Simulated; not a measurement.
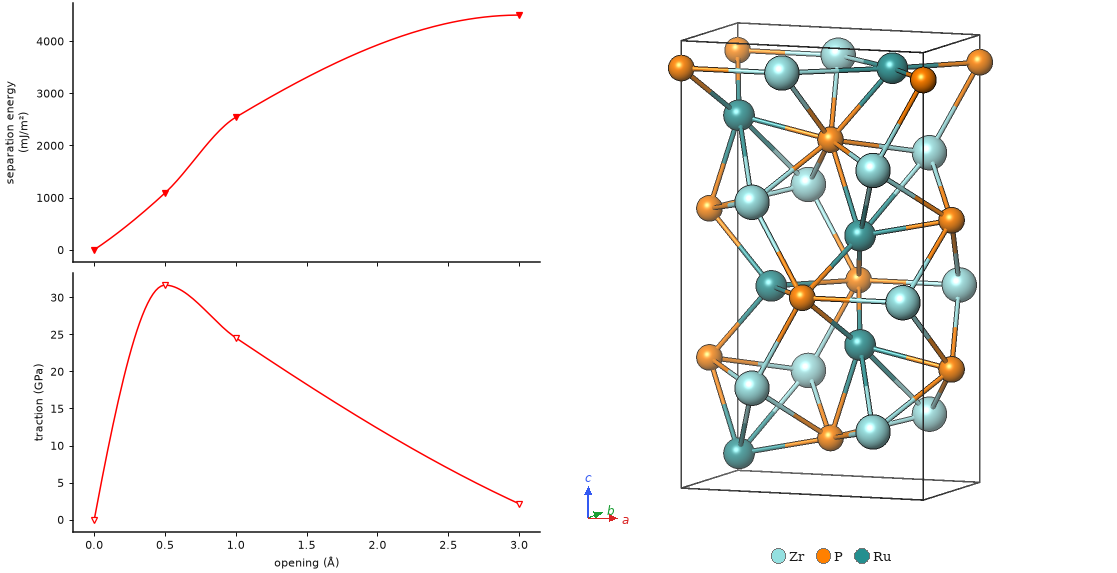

Figure. Separation energy and traction against opening for ZrPRu, space group P-62m (No. 189). The cell is drawn beside the plot.

The separation energy rises from 0.0 mJ/m² at opening 0.0 Å to 4498.8 mJ/m² at 3.0 Å. The traction goes from −0.03 GPa at opening 0.0 Å to 2.14 GPa at 3.0 Å, not monotonically, with a high of 31.65 GPa at 0.5 Å.

Calculation: rigid opening of a crystal across a plane by lengthening cell vector c along the normal, one cut a cell, unrelaxed, by plane-wave density functional theory with PAW datasets, free energies less that of the undisturbed cell; scalar-relativistic. Level: PBE, no spin polarisation.

wave cutoff 420 eV; k mesh 6×10×4; occupations Gaussian; smearing width 0.15 eV; k shift (0, 0, 0) (mesh steps); start relaxed; height of the cut 0 (fraction of cell vector c).

Structure:
```xyz
18
Lattice="3.2368 -5.6063 0.0000 0.0000 0.0000 -3.8103 9.7103 5.6063 0.0000" Properties=species:S:1:pos:R:3 pbc="T T T"
Zr    3.9887   -3.6188   -3.8103
Zr    7.2255    1.9875   -3.8103
Zr    3.1898   -0.3425    0.0000
Zr    9.6633   -0.3425    0.0000
Zr   10.4623    2.9337   -3.8103
Zr    7.2255   -2.6726   -3.8103
P     2.6435    1.5262   -1.9051
P     9.1170    1.5262   -1.9051
P     2.6435   -2.2113   -1.9051
P     9.1170   -2.2113   -1.9051
P     5.8803   -0.3425    0.0000
P     9.1170    5.2637    0.0000
Ru    5.0890   -1.7130   -1.9051
Ru    8.3258    3.8933   -1.9051
Ru    0.9891   -0.3425   -1.9051
Ru    7.4627   -0.3425   -1.9051
Ru   11.5626    1.0279   -1.9051
Ru    5.0890    1.0279   -1.9051
```

Timing: 4 of the runs behind this (PBE single point; inputs of 18 atoms) took 2 to 3.7 min of wall time each, on 2 threads of Arm Neoverse V2. Launch command: `dft run input.yaml --threads 2 --pin off --max-ram 5120MiB --backend cpu --events-out ev --progress --plain --runs-dir out`. The hosts were shared, so the times are rough. The program was a development build.
